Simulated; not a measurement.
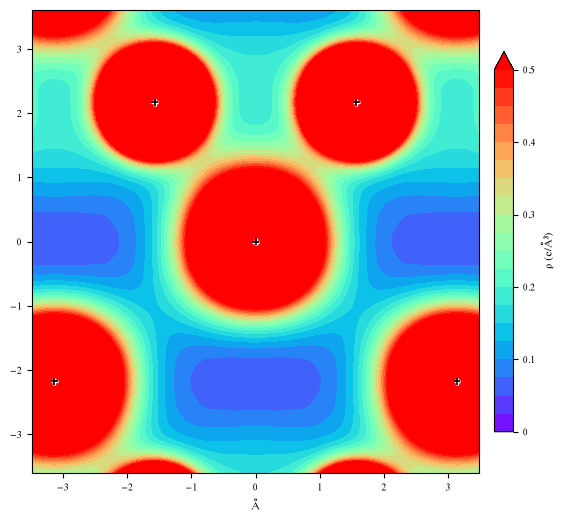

The valence electron density on a plane through atoms (crosses mark nuclei in the plane).

The calculation used Kohn-Sham DFT of a periodic cell, LDA, built-in PAW.

Candidates:
A. TiTe, a = 3.76 Å, b = 3.76 Å, c = 6.27 Å, α = 90.00°, β = 90.00°, γ = 120.00°. Space group P6₃/mmc; computed pressure about 8 GPa in this cell.
B. Ta, a = 2.86 Å, b = 2.86 Å, c = 5.10 Å, α = 90.00°, β = 90.00°, γ = 120.00°. Space group P6₃/mmc; a structure from a database of computed crystals, not necessarily the ambient phase; computed pressure about −5 GPa in this cell.

Which system is this?

Candidate A: TiTe on the (110) plane of the conventional cell, which holds Te and Ti. Ti–Te (2.68 Å): ρ at the midpoint is about 0.37 e/Å³.

Run times: of two timed runs behind this (LDA single point), the shorter took 5.5 s of wall time and the longer 5.9 s, on 2 threads of Intel Xeon at 2.5 GHz (Skylake/Cascade Lake). Shared hosts; development build.
